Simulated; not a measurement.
System: GaP, space group F-43m (No. 216).

The given structure:
```xyz
2
Lattice="0.0000 2.7252 2.7252 2.7252 0.0000 2.7252 2.7252 2.7252 0.0000" Properties=species:S:1:pos:R:3 pbc="T T T"
Ga    0.0000    0.0000    0.0000
P     4.0879    4.0879    4.0879
```

Calculation: homogeneous strain of a crystal along one Voigt pattern with engineering shear, fractional coordinates fixed, by plane-wave density functional theory with PAW datasets, free energies less that of the undisturbed cell, pressure positive in compression; scalar-relativistic. Level: r2SCAN, no spin polarisation.

- wave cutoff: 500 eV
- k mesh: 8×8×8
- occupations: Gaussian
- smearing width: 0.05 eV
- k shift: (0, 0, 0) (mesh steps)
- start: relaxed
- strain pattern: (0, 0, 0, 0, 0, 1) (xx yy zz yz xz xy with engineering shear)

The points at strain −0.075, −0.025, 0.05 and 0.1 follow from computed ones by symmetry.

Predict the energy change, tensile stress summed over the strain pattern, pressure and gap on the k mesh against strain. The strain takes the values −0.1000, −0.0750, −0.0500, −0.0250, 0.0000, 0.0125, 0.0250, 0.0375, 0.0500, 0.0625, 0.0750, 0.0875, 0.1000.

The energy rises on both sides of the starting structure, which is therefore the lowest of these points. The energy change is 60.25 meV/atom at strain −0.1000 and 60.25 meV/atom at 0.1000; the lowest computed point is at strain 0.0000 (0.00 meV/atom), and no other minimum shows. The tensile stress summed over the strain pattern rises from −9.6 GPa at strain −0.1000 to 9.6 GPa at 0.1000, and changes sign near 0.000. The pressure goes from 1.329 GPa at strain −0.1000 to 1.329 GPa at 0.1000, not monotonically, with a low of 0.043 GPa at 0.0000.

```csv
strain,energy change (meV/atom),tensile stress summed over the strain pattern (GPa),pressure (GPa),gap on the k mesh (eV)
-0.1000,60.25,-9.6,1.329,1.173
-0.0750,33.74,-7.1,0.764,1.376
-0.0500,14.95,-4.7,0.363,1.576
-0.0250,3.73,-2.4,0.123,1.770
0.0000,0.00,0.0,0.043,1.894
0.0125,0.93,1.2,0.063,1.856
0.0250,3.73,2.4,0.123,1.770
0.0375,8.40,3.5,0.223,1.674
0.0500,14.95,4.7,0.363,1.576
0.0625,23.39,5.9,0.543,1.476
0.0750,33.74,7.1,0.764,1.376
0.0875,46.02,8.3,1.026,1.275
0.1000,60.25,9.6,1.329,1.173
```

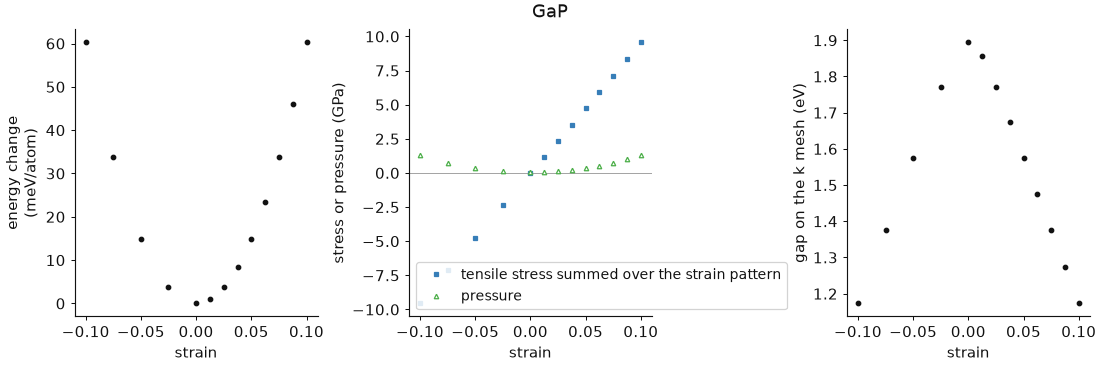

Timing: 9 of the runs behind this (r2SCAN single point; inputs of 2 atoms) took 2.8 to 26 s of wall time each (median 20 s), on 1 to 2 threads of Arm Neoverse V1 or Intel Xeon at 2.5 GHz (Skylake/Cascade Lake). Launch command of the longest: `dft run input.yaml --threads 1 --pin off --max-ram 2560MiB --backend cpu --events-out ev --progress --plain --runs-dir out`. The hosts were shared, and the program was a development build.
